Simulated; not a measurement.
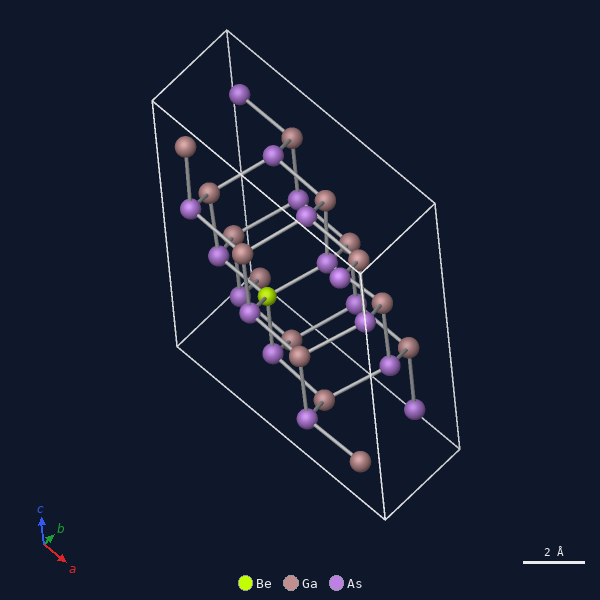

An orthographic ball-and-stick view of the structure, slightly off an axis. The frame is the supercell; atoms at its boundary are shown with their periodic copies. The host is GaAs, in a cell of 32 sites, and the cell carries a charge of -1.

Q: How does this supercell depart from the perfect host?

A: Beryllium on a gallium site (a substitutional impurity). It is bonded to four As in a tetrahedral arrangement at about 2.3 Å.

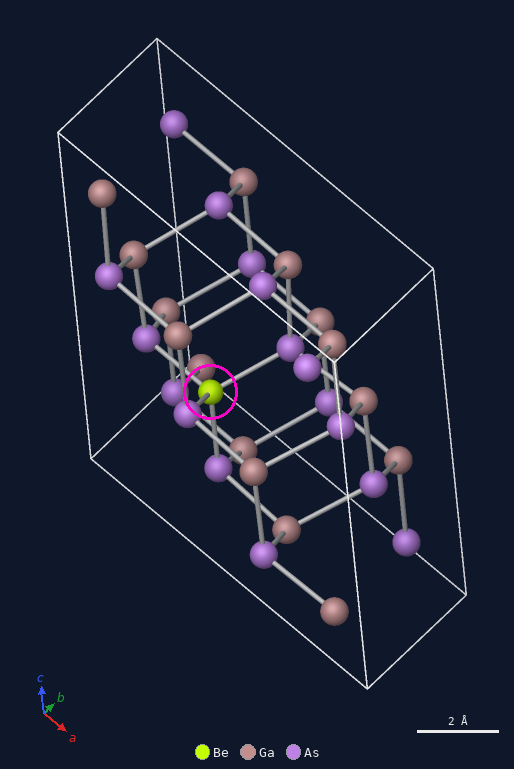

The same cell with a ring at the defect's site.

The atoms were relaxed in the host's cell with DFT LDA, scalar-relativistic, plane waves, PAW.

The LDA relaxation behind this (32 atoms in its input) took 5.6 min of wall time on 4 threads of Intel Xeon at 2.7 GHz, with a peak memory of 4.5 GiB. The machine was shared with other jobs. The program was a development build.
